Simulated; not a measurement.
System: CaF₂, space group Pnma (No. 62).

Starting cell:
```
CELL_PARAMETERS angstrom
5.90467 0.00000 0.00000
0.00000 3.56538 0.00000
0.00000 0.00000 6.95301
ATOMIC_POSITIONS crystal
Ca 0.25053 0.25000 0.89173
Ca 0.74947 0.75000 0.10827
Ca 0.75053 0.25000 0.60827
Ca 0.24947 0.75000 0.39173
F 0.48178 0.25000 0.16267
F 0.51822 0.75000 0.83733
F 0.98178 0.25000 0.33733
F 0.01822 0.75000 0.66267
F 0.64204 0.75000 0.42425
F 0.35796 0.25000 0.57575
F 0.14204 0.75000 0.07575
F 0.85796 0.25000 0.92425
```

Computed with an electronic-structure code: perturbation theory at the zone centre of a relaxed insulator, optical modes (intensities summed over a level), dielectric tensors and Born charges, a negative frequency is imaginary, spin-unpolarised plane waves. Level: PBEsol.

periodic directions 3; potentials PAW; wave cutoff 420 eV; k mesh 4×6×4.

What does the calculation give for the infrared spectrum of the zone-centre phonons?

The strongest infrared line is at 195.7 cm⁻¹, followed by 240.2 (85 % of it), 254.6 (67 % of it) and 311.5 (34 % of it).

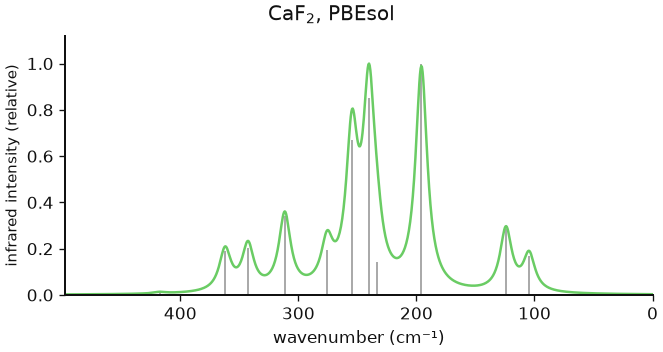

Lines are broadened by Lorentzians of 12 cm⁻¹ full width; the spectrum is scaled to its strongest line. These are zero-field (TO) frequencies; inactive modes don't show.

Limits of the calculation: empty bands loosely converged; reference bands not vouched for.

Run time: the PBEsol phonon run behind this took 30 s on one NVIDIA H100 GPU, with 2 threads of AMD EPYC 7R13 (Zen 3). The host was shared, and the program was a development build.
